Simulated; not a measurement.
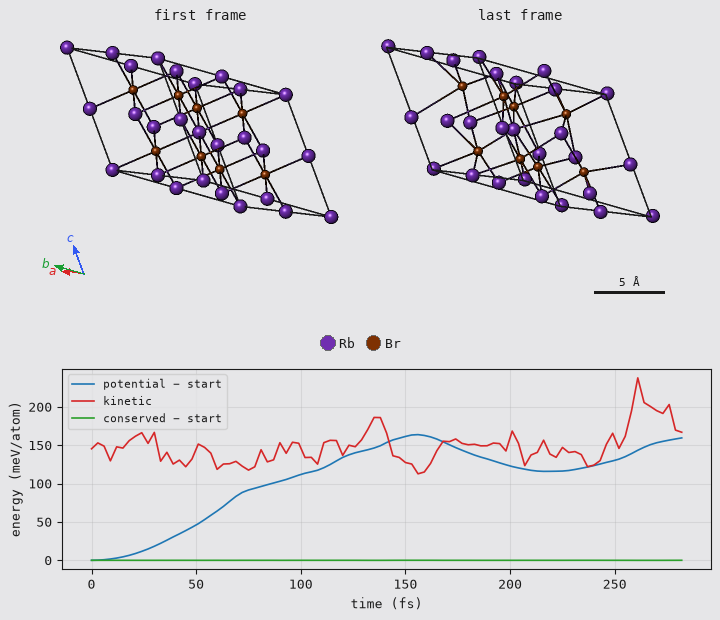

First-principles dynamics of a 16-atom cell of RbBr (set up in Fm-3m), 282 fs long. Style: ball-and-stick. Shown: the reduced simulation cell, from a free direction. Bonds to atoms that aren't drawn are left out. Lengths and directions refer to the drawn axes.

The calculation used an electronic-structure code, DFT PBEsol, scalar-relativistic, plane waves, PAW. Run with plane-wave cutoff 420 eV; k-point mesh 1 × 1 × 1; Fermi-Dirac smearing 0.103 eV; volume 1.04 times that of the reference cell; Langevin thermostat and barostat (NPT); set temperature 1200 K; time step 3 fs; friction 0.02 per fs; target pressure 2 GPa.

How well is the energy conserved, and can the run be trusted?

The conserved quantity stays between −0.048 and 0.051 meV per atom of its start. A straight-line fit has a slope that amounts to +0.0046 meV per atom over 282 fs (under 0.1 % of the mean kinetic energy), and the ripple about it is under 0.1 % of the kinetic energy's fluctuation. With a drift under 2 % and a ripple under 7 %, the integration is accurate. The mean temperature in the second half is 1183 K (standard deviation 199 K). The potential energy in the second half lies on average 138 meV per atom above the first frame. The mean pressure there is 1.5 GPa. The volume ends +0.5 % from the start.

The run took about 7 core-minutes on a shared host.
